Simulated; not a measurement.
Ba6Ti6TeO17 (cell with a defect)

```
CELL_PARAMETERS angstrom
3.97251 0.00000 -5.83077
-3.97251 0.00000 -5.83077
0.00000 8.67133 -2.91539
ATOMIC_POSITIONS crystal
Ba 0.31963 0.34043 0.65660
Ba 0.17263 0.16181 0.32800
Ba 0.01243 0.97843 0.02017
Ba 0.84043 0.81963 0.65660
Ba 0.66181 0.67263 0.32800
Ba 0.47843 0.51243 0.02017
Ti 0.85617 0.35617 0.61480
Ti 0.65658 0.15658 0.33315
Ti 0.46732 0.96732 0.01248
Ti 0.32381 0.82381 0.66496
Ti 0.16391 0.66391 0.32839
Ti 0.98180 0.48180 0.99997
Te 0.67632 0.17632 0.83917
O 0.51842 0.01842 0.50388
O 0.32984 0.82984 0.18707
O 0.17904 0.67904 0.82680
O 0.01684 0.51684 0.49271
O 0.83264 0.33264 0.15698
O 0.77445 0.27445 0.47864
O 0.57916 0.07916 0.18932
O 0.40552 0.90552 0.85413
O 0.25693 0.75693 0.50585
O 0.08825 0.58825 0.17722
O 0.93691 0.43691 0.83001
O 0.60192 0.60674 0.64489
O 0.42031 0.42543 0.33631
O 0.23828 0.23834 0.01626
O 0.10674 0.10192 0.64489
O 0.92543 0.92031 0.33631
O 0.73834 0.73828 0.01626
```

Computed without spin polarisation.

Theory: DFT PBE, scalar-relativistic, plane waves, PAW.

Core electrons are frozen (PAW), and the valence fields are smoothed inside the atomic spheres.

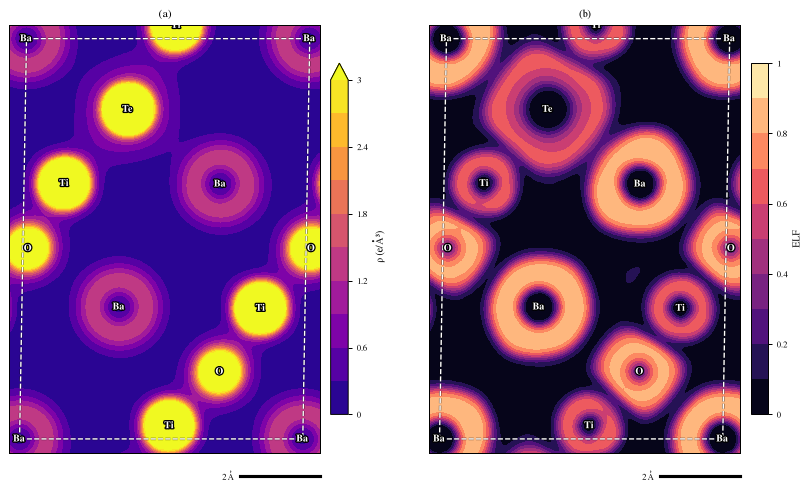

Figure 1. (a) valence pseudo-density; (b) ELF on the (011) plane of the calculation cell.

Q: Describe what can be read from this map.

A: Atoms in the plane: Ba, Ti, Te and O. Ti–Te (2.42 Å): the density is about 0.59 e/Å³ at the midpoint; the ELF is about 0.55 at the midpoint. Ba–O (2.67 Å): ρ at the midpoint is about 0.27 e/Å³, with its minimum of 0.24 e/Å³ about 1.5 Å from Ba; the ELF is about 0.20 at the midpoint (a largely ionic contact). Ba–Te (2.96 Å): the density is about 0.31 e/Å³ at the midpoint; the ELF is about 0.30 at the midpoint: no shared electron pair shows on this line. Ti–O (1.85 Å): ρ at the midpoint is about 0.92 e/Å³; the ELF peaks at about 0.80 in the valence shell of O, 0.6 Å from its nucleus, and is about 0.20 at the midpoint; no localised pair shows between them. Ti–O (1.95 Å): ρ at the midpoint is about 0.7 e/Å³; the ELF peaks at about 0.80 in the valence shell of O, 0.6 Å from its nucleus, and is about 0.20 at the midpoint (no shared electron pair shows on this line). Between the atoms the lowest density in this plane is 0.03 e/Å³. The features right at Ba and Ti lie inside the PAW spheres, where the map follows smoothed inner orbitals and isn't to be read closely.

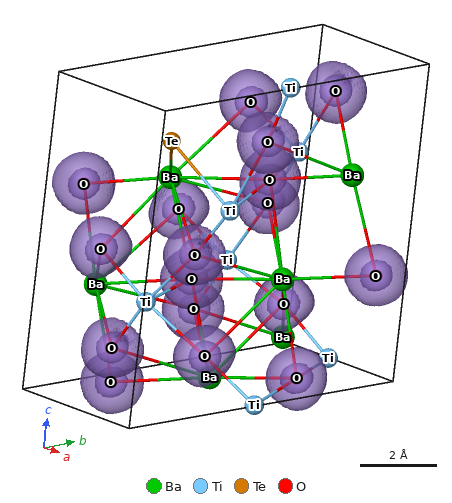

Figure 2. Isosurface of the electron localisation function at 0.75 (purple), seen slightly off an axis. Core shells and regions of very low density are left out. Sticks mark near contacts.

Q: Identify the bonds, lone pairs and shells in this picture.

A: The ELF exceeds this value in 17 regions wrapped around O (the valence shell of each), counted in one cell of 30 atoms. Regions shared between cells count once.


Ti–O (1.79 Å): the ELF peaks at about 0.80 in the valence shell of O, 0.5 Å from its nucleus, and is about 0.30 at the midpoint (no shared electron pair shows on this line).

Q: Does the calculation give a band gap?

A: It is gapped, with a Kohn–Sham gap of 1.3 eV at the computed k-points (the band edges may lie off the mesh, which would make the gap smaller).

Cost: the PBE relaxation behind this (30 atoms in its input) took 60 s of wall time on 8 threads of Arm Neoverse V1, with a peak memory of 1.3 GiB. Launch command: `dft run input.yaml --threads 8 --pin off --max-ram 16384MiB --backend cpu --events-out ev --progress --plain --runs-dir out`. The host was shared with other jobs. The program was a development build.
